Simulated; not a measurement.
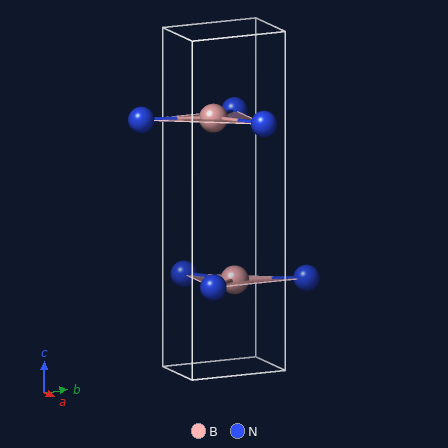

System: BN, space group P6_3/mmc (No. 194). The picture shows the cell.

Structure:
```yaml
crystal:
  lattice:
    - [2.50399, 0.00000, 0.00000]
    - [-1.25200, 2.16852, 0.00000]
    - [0.00000, 0.00000, 6.66120]
  atoms:
    - { symbol: B, position: [0.33333, 0.66667, 0.25000] }
    - { symbol: B, position: [0.66667, 0.33333, 0.75000] }
    - { symbol: N, position: [0.33333, 0.66667, 0.75000] }
    - { symbol: N, position: [0.66667, 0.33333, 0.25000] }
```

How it was computed, with an electronic-structure code: one atom of a crystal moved over a plane, all else fixed, by plane-wave density functional theory with PAW datasets, free energies less that of the undisturbed cell. Level: r2SCAN, no spin polarisation.

wave cutoff 500 eV; k mesh 12×12×4; occupations Gaussian; smearing width 0.05 eV; k shift (0, 0, 0) (mesh steps); start as given; moved atom 1; direction 1 (1, 0, 0) (Cartesian unit vector); direction 2 (0, 1, 0) (Cartesian unit vector).

What does the calculation give for the map of the energy change over displacement d2 and displacement d1? The grid: displacement d2 −0.3, −0.15, 0, 0.15, 0.3 Å; displacement d1 −0.3, −0.15, 0, 0.15, 0.3 Å.

At the origin the energy is lower than all eight neighbouring grid points, so a minimum lies at or close to the given structure. The energy change is least, 0.00 eV/cell, at displacement d2 of 0 Å and displacement d1 of 0 Å, and largest, 5.84 eV/cell, at displacement d2 of −0.3 Å and displacement d1 of −0.3 Å (and at equivalent points).

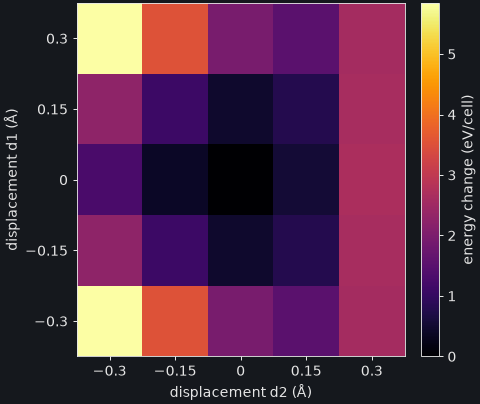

Limits of the calculation: atoms far too close at some points of the scan; reference crystal is not relaxed.

Timing: 15 of the runs behind this (r2SCAN single point; inputs of 4 atoms) took 8.9 to 66 s of wall time each (median 45 s), on one thread of Intel Xeon at 2.5 GHz (Skylake/Cascade Lake). Launch command: `dft run input.yaml --threads 1 --pin off --max-ram 2560MiB --backend cpu --events-out ev --progress --plain --runs-dir out`. The hosts were shared, and the program was a development build.
